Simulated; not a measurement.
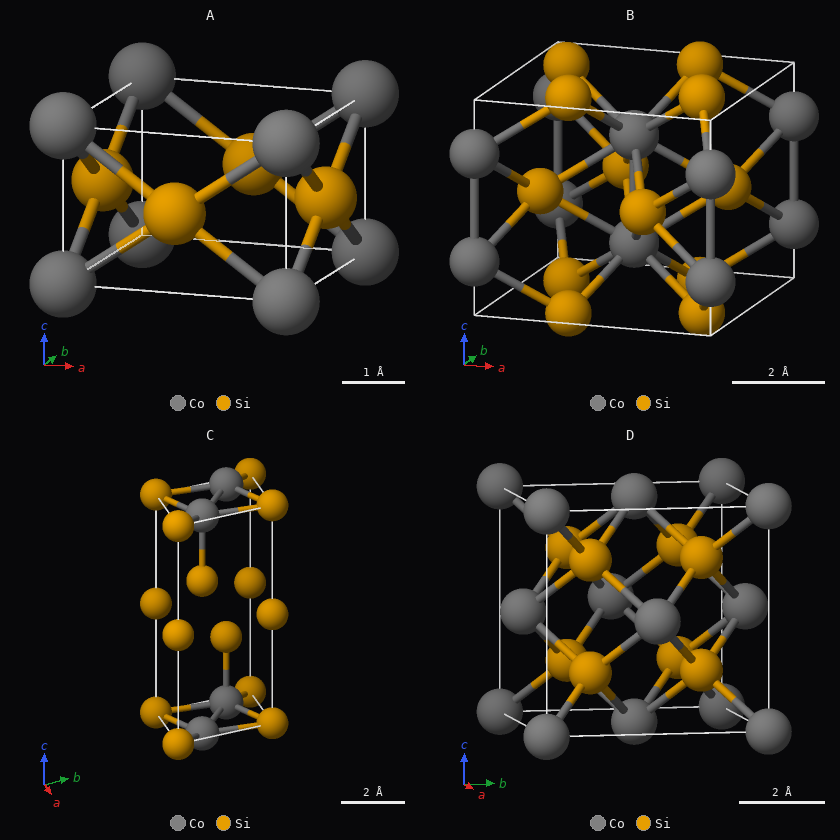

Four structures of CoSi$_{2}$, each relaxed to rest (conventional cells in solid outline, small ones repeated, each panel with its own scale). Method: DFT PBE, scalar-relativistic, plane waves, PAW, without spin polarisation (spin-restricted runs, not always the ground states).

Question: Name the structure in each panel.

Answer: A: 3 atoms a cell on a primitive tetragonal lattice, P4/mmm; B: 12 atoms a cell on a body-centred tetragonal lattice, I4/mcm; C: 6 atoms a cell on a primitive hexagonal lattice, P-3m1; D: fluorite (CaF₂ type), Fm-3m.

Question: Rank them by energy, lowest first.

Answer: D, then B (+114 meV/atom), A (+347 meV/atom) and C (+659 meV/atom), energies at zero smearing.

Question: Collect the results in a table.

Answer:
| panel | structure | E − E(lowest) (meV/atom) | volume (Å³/atom) | gap (eV) |
| --- | --- | --- | --- | --- |
| D | Fm-3m | 0 | 12.8 | metal |
| B | I4/mcm | 114 | 12.2 | metal |
| A | P4/mmm | 347 | 13.0 | metal |
| C | P-3m1 | 659 | 16.1 | metal |

Some of these may be structure types tried for this composition rather than known phases, and the most stable form need not be among them. Gaps are taken on the k-mesh, the band path or extra points of each run.

Wall times: PBE single point (6 atoms), 13 s; PBE cell relaxation (3 runs, 3 to 6 atoms), 24 to 71 s each. They ran on one thread of various AMD EPYC, Arm Neoverse and Intel Xeon processors. Each time covers all that its run computed. The hosts were shared with other jobs. The program was a development build.
